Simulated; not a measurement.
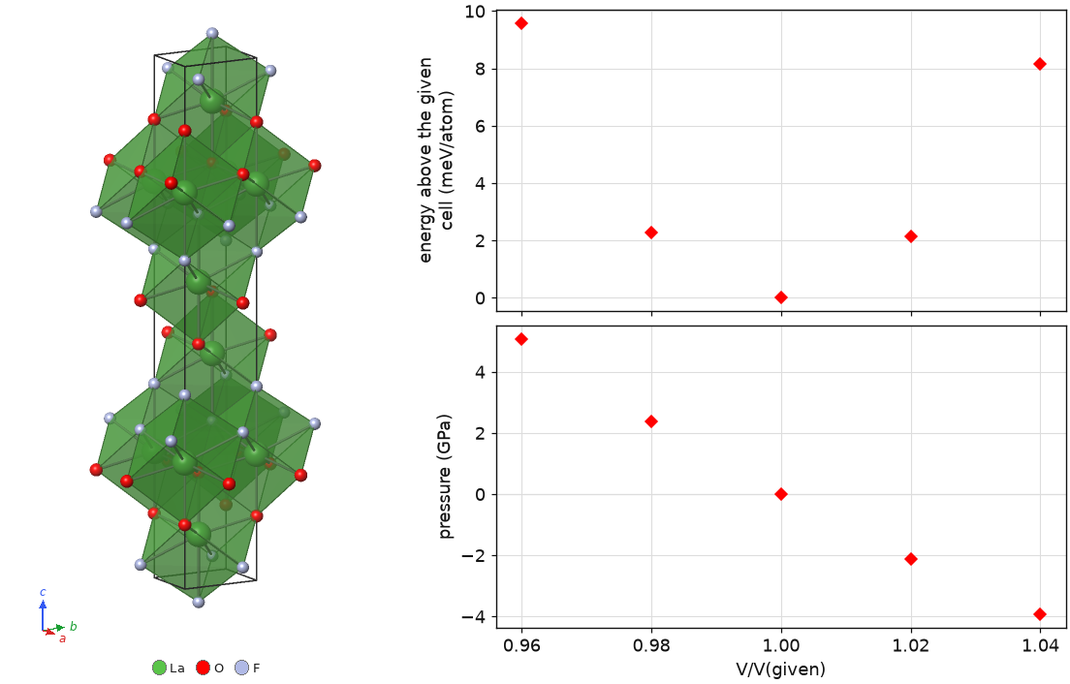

Caption: Energy above the given cell and pressure against V/V(given) for LaOF, space group R-3m (No. 166). The conventional cell is drawn beside the plot.

V(given) is 15.88 Å³/atom.

The energy above the given cell is 9.58 meV/atom at V/V(given) 0.96 and 8.14 meV/atom at 1.04; the lowest computed point is at V/V(given) 1.00 (0.00 meV/atom), and no other minimum shows. The pressure falls from 5.06 GPa at V/V(given) 0.96 to −3.92 GPa at 1.04, and changes sign near 1.00. The bulk modulus is 111 GPa. The bulk modulus pressure slope is 5.62. The gap on the k mesh is 4.34 eV.

Method: plane-wave density functional theory, PAW datasets, Gaussian smearing 0.05 eV: equation of state, the given zero-pressure cell scaled in volume with shape and atoms relaxed (as far as symmetry leaves them free). Level: PBE with D4, no spin polarisation. The state reached is without moments.

exact exchange fraction 0; fraction rule fixed; exchange screening 0 1/Å; wave cutoff 420 eV; k mesh 8×8×8.

Cell as given: a = 7.137 Å, b = 7.137 Å, c = 7.137 Å, α = 32.88°, β = 32.88°, γ = 32.88°; 6 atoms.

Note: no spin-orbit coupling, which matters for these elements.

Timing: 5 of the runs behind this (inputs of 6 atoms) took 3.1 to 9.3 s of wall time each (median 9 s), on 8 threads of Arm Neoverse V2. Launch command: `dft run input.yaml --threads 8 --pin off --max-ram 12288MiB --backend cpu --events-out ev --progress --plain --runs-dir out`. The hosts were shared with other jobs. The program was a development build.
